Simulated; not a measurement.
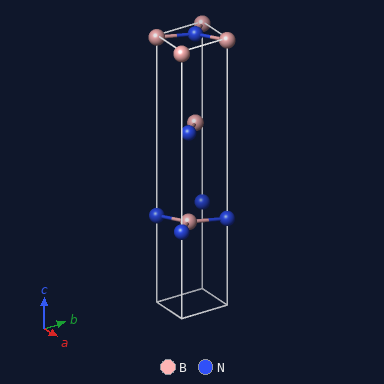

System: BN, space group R3m (No. 160). The picture shows the conventional cell.

Structure:
```xyz
2
Lattice="2.4944 0.0008 -0.2070 -1.2393 2.1648 0.2074 -0.9826 -0.8779 3.2738" Properties=species:S:1:pos:R:3 pbc="T T T"
B     1.2495    2.1524   -0.0192
N     0.2613   -0.1688    3.1816
```

How it was computed, with an electronic-structure code: optical phonons of an insulator on the approach to the zone centre along x, y and z with the field of polar modes, imaginary frequencies are negative; plane waves with PAW datasets. Level: PBE, no spin polarisation.

| setting | value |
| --- | --- |
| wave cutoff | 420 eV |
| k mesh | 12×12×12 |
| occupations | fixed |
| pressure | 4 GPa |

What does the calculation give for the polar optical modes, transverse and longitudinal, for each direction of approach to the zone centre?

Along x the polar lines lie at 743.2, 1362.4, 1595.4 cm⁻¹; along y the polar lines lie at 743.1, 1362.4, 1595.9 cm⁻¹; along z the polar lines lie at 802.0, 1362.4, 1366.8 cm⁻¹ (lines above 2 % of the strongest).

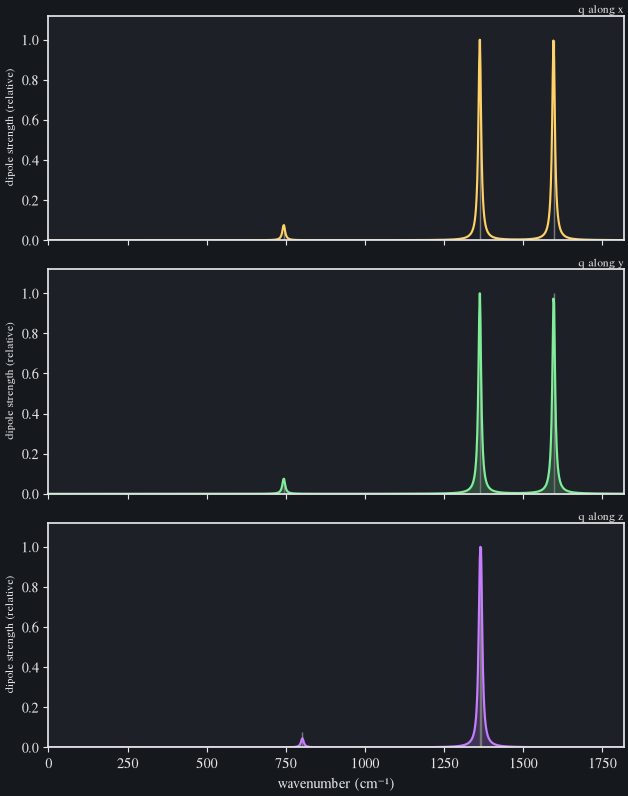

Lines are broadened by Lorentzians of 10 cm⁻¹ full width; each panel is scaled to its strongest line.

Caveats: weakly bound, no dispersion correction.

Time and hardware: the PBE phonon run behind this took 91 s on one thread of Arm Neoverse V1, with a peak memory of 0.66 GiB. The command was `dft run input.yaml --threads 1 --pin off --max-ram 3072MiB --backend cpu --events-out ev --progress --plain --runs-dir out`. The host was shared, so the time is rough. The program was a development build.
